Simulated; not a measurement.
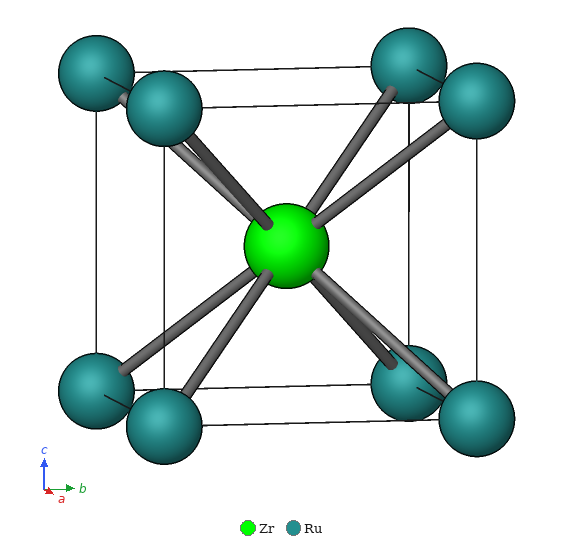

Drawn in the ball-and-stick manner and seen slightly off an axis. The outline marks the conventional unit cell. Cell: a = 3.27 Å, b = 3.27 Å, c = 3.27 Å, α = 90.00°, β = 90.00°, γ = 90.00°.

The cell started as a structure as deposited in the Crystallography Open Database. Earlier steps of the study may have refined or changed the cell and positions. The program was used for an electronic-structure calculation on it.

> Characterise what is shown.

This is ZrRu. The symmetry is that of Pm-3m (No. 221), on a primitive cubic lattice. In terms of structure types, this is caesium chloride (CsCl, B2) type. One cell contains 1 Zr, 1 Ru, 2 atoms in all. Each Zr atom is coordinated by eight Ru in a cubic arrangement at about 2.8 Å. Ru bonds to eight Zr in a cubic arrangement at about 2.8 Å. Some metal-metal contacts may not be counted. The bonds build a three-dimensional framework.

All computed values are from DFT PBE, scalar-relativistic, plane waves, PAW. Settings: 420 eV cutoff, a 14×14×14 sampling of the Brillouin zone, Gaussian smearing of 0.1 eV, no spin polarisation.

> Classify it as metallic or gapped, with the value.

No gap: in this calculation bands cross the Fermi level.

> What does a Bader analysis give?

Zr +1.42 e; Ru -1.42 e.

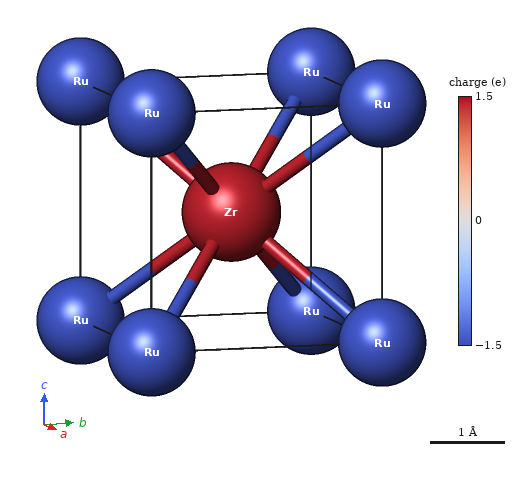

The atoms coloured by those charges. The run's cell of 2 atoms is drawn.

> Is the structure relaxed at this level of theory?

Yes. All forces vanish to within 0.01 eV/Å. The pressure is 0.0 GPa, close to zero.

Cost: the PBE single point behind this (2 atoms in its input) took 20 s (wall time) on one thread of Arm Neoverse V1. Command: `dft run input.yaml --threads 1 --pin off --max-ram 2560MiB --backend cpu --events-out ev --progress --plain --runs-dir out`. The host was shared with other jobs. The program was a development build.
